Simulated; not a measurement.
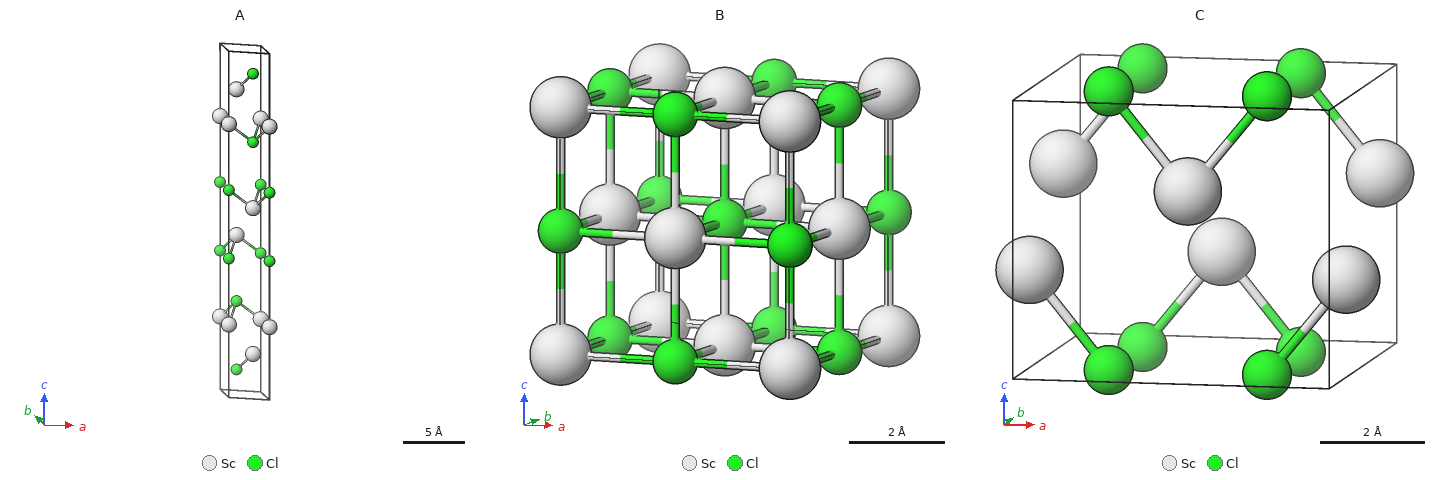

Three structures of ScCl, each relaxed to rest (conventional cells in solid outline, small ones repeated, each panel with its own scale). Method: DFT PBE, scalar-relativistic, plane waves, PAW, without spin polarisation.

Question: What are the structures shown?

Answer: A: 12 atoms a cell on a rhombohedral (trigonal R) lattice, R-3m; B: rock salt (NaCl type), Fm-3m; C: 8 atoms a cell on a base-centred orthorhombic lattice, Cmme.

Question: Which of these is lowest in energy, and how far above it do the others lie?

Answer: A, then B (+517 meV/atom) and C (+639 meV/atom), energies at zero smearing.

Question: Collect the results in a table.

Answer:
| panel | structure | E − E(lowest) (meV/atom) | volume (Å³/atom) | gap (eV) |
| --- | --- | --- | --- | --- |
| A | R-3m | 0 | 26.0 | metal |
| B | Fm-3m | 517 | 18.3 | metal |
| C | Cmme | 639 | 26.6 | metal |

Some of these may be structure types tried for this composition rather than known phases, and the most stable form need not be among them. Gaps are taken on the k-mesh, the band path or extra points of each run.

Timing: 3 timed runs behind this (PBE cell relaxation; inputs of 2 to 4 atoms) needed 22 s to 11 min of wall time each, on one thread of Arm Neoverse V1. Launch command: `dft run input.yaml --threads 1 --pin off --max-ram 2560MiB --backend cpu --events-out ev --progress --plain --runs-dir out`. The hosts were shared, so the times are rough. The program was a development build.
